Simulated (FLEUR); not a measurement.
**A series of single points on TaN**

System: TaN (Fm-3m, 2 atoms in the cell).
Method: Kohn-Sham DFT of a periodic cell, PBE, all-electron, no spin polarisation (FLEUR MaX-R8.1 (later development tree)).

The 5 runs differ only in the geometry, by an even scaling of the cell at fixed fractional positions. The structure derives from a Materials Project entry.

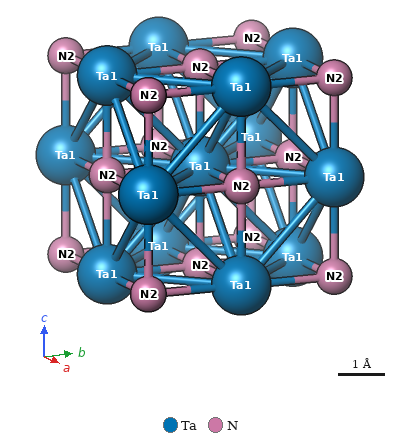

Figure 1. The structure of run 3 (ball-and-stick view of the cell 4 times as large as that of the calculation, set on its symmetry axes, seen slightly off an axis; atoms are numbered from 1 in the order of the input). An atom can appear more than once, as a periodic image.

## Input of run 3
```
<?xml version="1.0" encoding="UTF-8" standalone="no"?>
<fleurInput fleurInputVersion="0.39">
   <comment>
      TaN                                                                                                 
   </comment>
   <calculationSetup>
      <cutoffs Kmax="5.0" Gmax="15.5" GmaxXC="15.5" numbands="0"/>
      <scfLoop itmax="60" minDistance="0.00001" maxIterBroyd="15" imix="Anderson" alpha="0.05" precondParam="0.0" spinf="2.0" sdNocoIR="T"/>
      <coreElectrons ctail="T" frcor="F" kcrel="0" coretail_lmax="0"/>
      <xcFunctional name="pbe" relativisticCorrections="F"/>
      <magnetism jspins="1"/>
      <soc l_soc="F" theta="0.0" phi="0.0" spav="F"/>
      <expertModes spex="0" secvar="F"/>
      <geometryOptimization l_f="F" forcealpha="1.0" forcemix="BFGS" epsdisp="0.00001" epsforce="0.00001"/>
      <ldaU l_linMix="F" mixParam="0.05" spinf="1.0"/>
   </calculationSetup>
   <cell>
      <bzIntegration valenceElectrons="32.0" mode="hist" fermiSmearingEnergy="0.00183747">
         <kPointListSelection listName="default-1"/>
         <!-- k-points included here -->
         <xi:include xmlns:xi="http://www.w3.org/2001/XInclude" href="kpts.xml"> </xi:include>
      </bzIntegration>
      <!-- symmetry operations included here -->
      <xi:include xmlns:xi="http://www.w3.org/2001/XInclude" href="sym.xml"> </xi:include>
      <bulkLattice scale="1.0000000000">
         <bravaisMatrix>
            <row-1>    0.0000000000000000     4.1787948430288457     4.1787948430288457</row-1>
            <row-2>    4.1787948430288457     0.0000000000000000     4.1787948430288457</row-2>
            <row-3>    4.1787948430288457     4.1787948430288457     0.0000000000000000</row-3>
         </bravaisMatrix>
      </bulkLattice>
   </cell>
   <atomSpecies>
      <species name="Tantalum (Ta)" element="Ta" atomicNumber="73">
         <mtSphere radius="2.32" gridPoints="791" logIncrement="0.017"/>
         <atomicCutoffs lmax="10" lnonsphr="10"/>
         <electronConfig flipSpins="F">
            <coreConfig>(1s1/2) (2s1/2) (2p1/2) (2p3/2) (3s1/2) (3p1/2) (3p3/2) (4s1/2) (3d3/2) (3d5/2) (4p1/2) (4p3/2) (4d3/2) (4d5/2)</coreConfig>
            <valenceConfig>(5s1/2) (5p1/2) (5p3/2) (6s1/2) (4f5/2) (4f7/2) (5d3/2) (5d5/2)</valenceConfig>
            <stateOccupation state="(5d3/2)" spinUp="0.600000" spinDown="0.600000"/>
            <stateOccupation state="(5d5/2)" spinUp="0.900000" spinDown="0.900000"/>
         </electronConfig>
         <energyParameters s="6" p="6" d="5" f="4"/>
         <lo type="SCLO" l="0" n="5" eDeriv="0"/>
         <lo type="SCLO" l="1" n="5" eDeriv="0"/>
         <lo type="SCLO" l="2" n="5" eDeriv="2"/>
         <lo type="SCLO" l="3" n="4" eDeriv="2"/>
      </species>
      <species name="Nitrogen (N)" element="N" atomicNumber="7">
         <mtSphere radius="1.44" gridPoints="489" logIncrement="0.021"/>
         <atomicCutoffs lmax="8" lnonsphr="8"/>
         <electronConfig flipSpins="F">
            <coreConfig>(1s1/2)</coreConfig>
            <valenceConfig>(2s1/2) (2p1/2) (2p3/2)</valenceConfig>
            <stateOccupation state="(2p1/2)" spinUp="0.500000" spinDown="0.500000"/>
            <stateOccupation state="(2p3/2)" spinUp="1.000000" spinDown="1.000000"/>
         </electronConfig>
         <energyParameters s="2" p="2" d="3" f="4"/>
         <lo type="SCLO" l="0" n="2" eDeriv="2"/>
         <lo type="SCLO" l="1" n="2" eDeriv="2"/>
         <lo type="SCLO" l="2" n="3" eDeriv="2"/>
      </species>
   </atomSpecies>
   <atomGroups>
      <atomGroup species="Tantalum (Ta)">
         <relPos label="                   1">1.000/2.000 1.000/2.000 1.000/2.000</relPos>
         <force calculate="T" relaxXYZ="TTT"/>
      </atomGroup>
      <atomGroup species="Nitrogen (N)">
         <relPos label="                   2">.0000000000 .0000000000 .0000000000</relPos>
         <force calculate="T" relaxXYZ="TTT"/>
      </atomGroup>
   </atomGroups>
   <output dos="F" band="F" slice="F">
      <checks vchk="F" cdinf="F"/>
      <bandDOS minEnergy="-.5*Htr" maxEnergy="0.5*Htr" sigma="0.015" storeEVData="T"/>
      <vacuumDOS vacdos="F" integ="F" star="F" nstars="0" locx1="0.0" locy1="0.0" locx2="0.0" locy2="0.0" nstm="0" tworkf="0.0"/>
      <unfoldingBand unfoldBand="F" supercellX="1" supercellY="1" supercellZ="1"/>
      <plotting iplot="0" polar="F">
         <plot TwoD="T" vec1="  1.0  0.0  0.0" vec2="  0.0  1.0  0.0" vec3="  0.0  0.0  1.0" zero="  0.0  0.0  0.0" file="plot"/>
      </plotting>
      <chargeDensitySlicing numkpt="0" minEigenval="0.0" maxEigenval="0.0" nnne="0" pallst="F"/>
      <specialOutput eonly="F"/>
      <moessbauerParams electricFieldGradient="T" isomerShift="T" coreHyperfine="T" valenceHyperfine="T"/>
      <magneticCircularDichroism mcd="F" energyLo="-10.0" energyUp="0.0"/>
   </output>
  <!-- We include the file relax.xml here to enable relaxations (see documentation) -->
  <xi:include xmlns:xi="http://www.w3.org/2001/XInclude" href="relax.xml"> <xi:fallback/> </xi:include>
</fleurInput>
```

Command:
```bash
inpgen -f crystal.txt -profile fastHighL; fleur_MPI
```

Lattice vectors (Å) and fractional positions of run 3:
```
   0.000000    2.211323    2.211323
   2.211323    0.000000    2.211323
   2.211323    2.211323    0.000000
Ta  0.500000  0.500000  0.500000
N   0.000000  0.000000  0.000000
```

Run 4 has the same physical settings and fractional positions; its lattice vectors (Å) are:
```
   0.000000    2.240423    2.240423
   2.240423    0.000000    2.240423
   2.240423    2.240423    0.000000
```

## Results, with one run withheld

```csv
run,volume per atom (Å³),"free energy per atom, from the lowest run given (meV)"
1,10.164,39.12
2,10.381,15.54
3,10.813,0.00
4,11.246,?
5,11.462,39.88
```

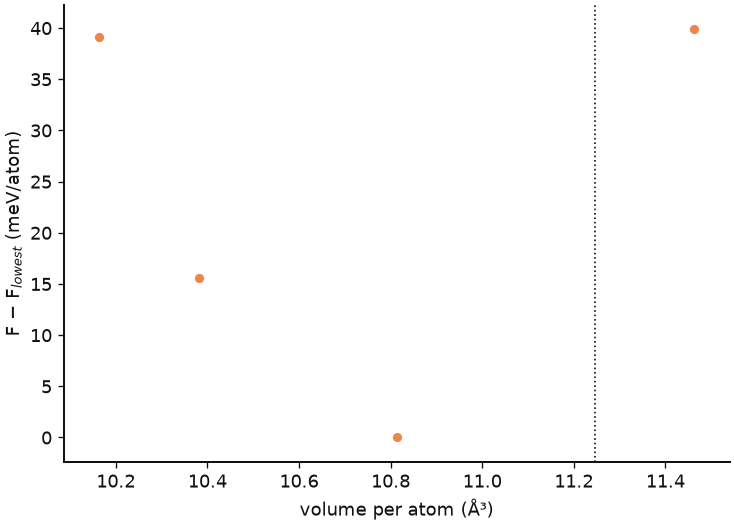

Figure 2. Free energy per atom of the runs given; the dotted line marks run 4.

Estimate the energy of run 4 from the others.

A quadratic polynomial in V^(−2/3) (the Birch–Murnaghan form), fitted to the 4 runs given, misses them by at most 0.10 meV per atom. With x = V^(−2/3) − 0.20612 Å⁻², it reads F = 0.61653 + 1369.6 x + 5.8911e+05 x² (meV per atom). At run 4 it gives 19.21 meV per atom, and the run itself gives 19.18. The fit has its minimum at 10.777 Å³ per atom, where V d²F/dV² gives 327 GPa: the bulk modulus at this level, since symmetry fixes the shape and the positions.

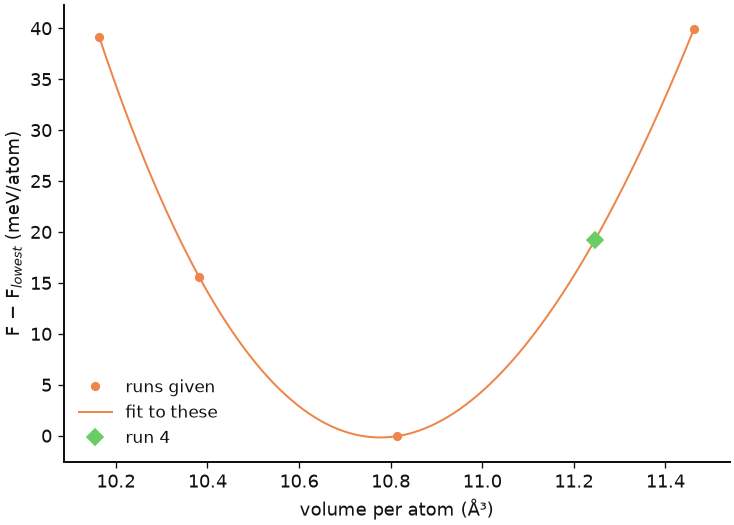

Figure 3. The fit and the withheld run.

## Output (run 4)
```
Welcome to FLEUR        (www.flapw.de)
      MaX-Release 8.1          (www.max-centre.eu)

 ========== k-point set info ==========
 Selected k-point list: default-1
 k-point list type: mesh
 10 x 10 x 10
 Number of k points: 47

 ------------Calculation Setup---------------------------
 Number of MPI-tasks      :            1
 Number of PE/node        :            1
 Number of OMP-threads    :            1
 Most efficient MPI parallelization for:
           1          47
 Additional eigenvalue parallelization possible
 Number of basis functions:          388
 Approximate size of matrices (H+S) per k-point:         0.002 GB
 --------------------------------------------------------

 Iteration:     1   Distance:      26.42584165 me/bohr^3

 Iteration:     2   Distance:      22.30978006 me/bohr^3

 Iteration:     3   Distance:       8.72458595 me/bohr^3

 Iteration:     4   Distance:       6.62557417 me/bohr^3

 Iteration:     5   Distance:       3.24219894 me/bohr^3

 Iteration:     6   Distance:       0.55668557 me/bohr^3

 Iteration:     7   Distance:       0.54804344 me/bohr^3

 Iteration:     8   Distance:       0.11231329 me/bohr^3

 Iteration:     9   Distance:       0.12677766 me/bohr^3

 Iteration:    10   Distance:       0.02534118 me/bohr^3

 Iteration:    11   Distance:       0.02214746 me/bohr^3

 Iteration:    12   Distance:       0.00509211 me/bohr^3

 Iteration:    13   Distance:       0.00015554 me/bohr^3

 Iteration:    14   Distance:       0.00019889 me/bohr^3

 Iteration:    15   Distance:       0.00001691 me/bohr^3

 Iteration:    16   Distance:       0.00001390 me/bohr^3

 Iteration:    17   Distance:       0.00000265 me/bohr^3

 ********************************************************************
 Run finished successfully
 Stop message:
   all done
 ********************************************************************
```

Notes: Spin–orbit coupling is left out, which matters for Ta.

Time and hardware: 5 timed runs behind this (PBE equation of state; inputs of 2 atoms) took 21 to 26 s of wall time each (median 24 s), on one thread of AMD EPYC 9R45 (Zen 5). The hosts were shared with other jobs, which can slow a run.
